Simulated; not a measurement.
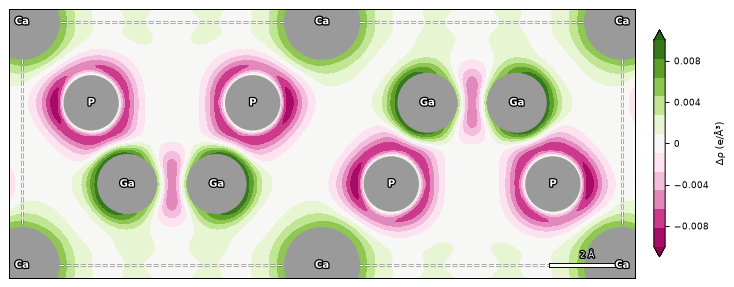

CaGa₂P₂: difference of two self-consistent densities at the same geometry, ρ(LDA) − ρ(PBE), on the (110) plane of the conventional cell. Grey discs cover the cores, where the PAW densities can't be compared. Cores are masked to 1.0 Å (Ca), 0.8 Å (Ga) and 0.8 Å (P).

Space group P6_3/mmc. The cell comes from a database of computed structures, not from a measurement.

Both runs: unnamed code, scalar-relativistic, plane waves and PAW, same cutoff, k-points and PAW files (made with PBE).

How does the change of level move the electrons?

Answer. Against PBE, and outside the masked cores, the largest gain lies at the edge of the masked core of Ga, and the largest loss, 0.009 e/Å³, lies 1.0 Å from a phosphorus nucleus.
- Bader charges are Ca +1.37, Ga +0.58 and P −1.27 e with PBE and Ca +1.32, Ga +0.52 and P −1.18 e with LDA.
- At this volume the pressure is 2 GPa with PBE and −3 GPa with LDA.

Run times: 63 s (LDA) and 68 s (base cell), on 2 threads of Intel(R) Xeon(R) Processor @ 2.70GHz (shared host).
